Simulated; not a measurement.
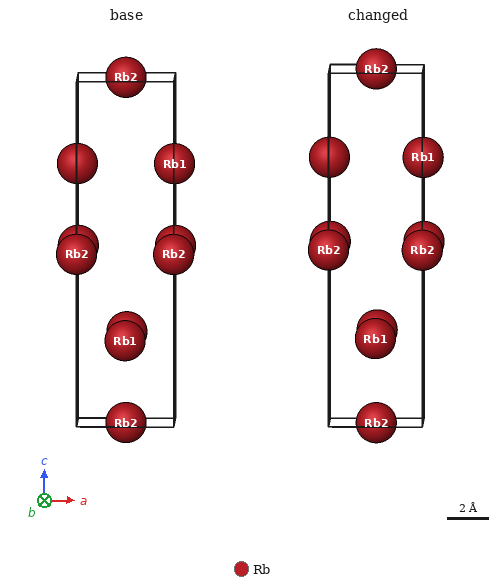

Left: a symmetric starting cell of Rb. Right: the same structure after one change, at the same scale. A spheres-only model of the conventional cell (2 times the calculation's cell), seen from a free direction. Lengths and directions refer to the drawn axes.

Computed with DFT PBE, scalar-relativistic, plane waves, PAW. Set-up: plane-wave cutoff 420 eV; k-point mesh 12 × 12 × 12; occupations gaussian; smearing width 0.1 eV; no spin polarisation.

Question: Which change leads from the left to the right?

Answer: The cell is strained by +2.5 % along c and −3.5 % across it (volume −4.6 %), the atoms keeping their fractional coordinates. No relaxation follows. The starting cell wasn't computed here and needn't be at equilibrium, so the pressure needn't be due to the change alone.

Question: What does the change do?

Answer: Some distances before and after: Rb–Rb 4.758 → 4.591 Å, Rb–Rb 4.866 → 4.919 Å. The space group stays I4_1/amd (No. 141). The pressure is 0.1 GPa (not all of it need come from the change, since the unchanged cell can be under pressure at this level too). The principal stresses (compression positive) are 0.0 GPa along c and 0.2 GPa across it. All forces vanish by symmetry.

Cost: the PBE single point behind this (2 atoms in its input) took 13 s of wall time on one thread (processor not recorded). Launch command: `dft run input.yaml --threads 1 --pin off --max-ram 1331MiB --backend cpu --events-out ev --progress --plain --runs-dir out`. The program was a development build.
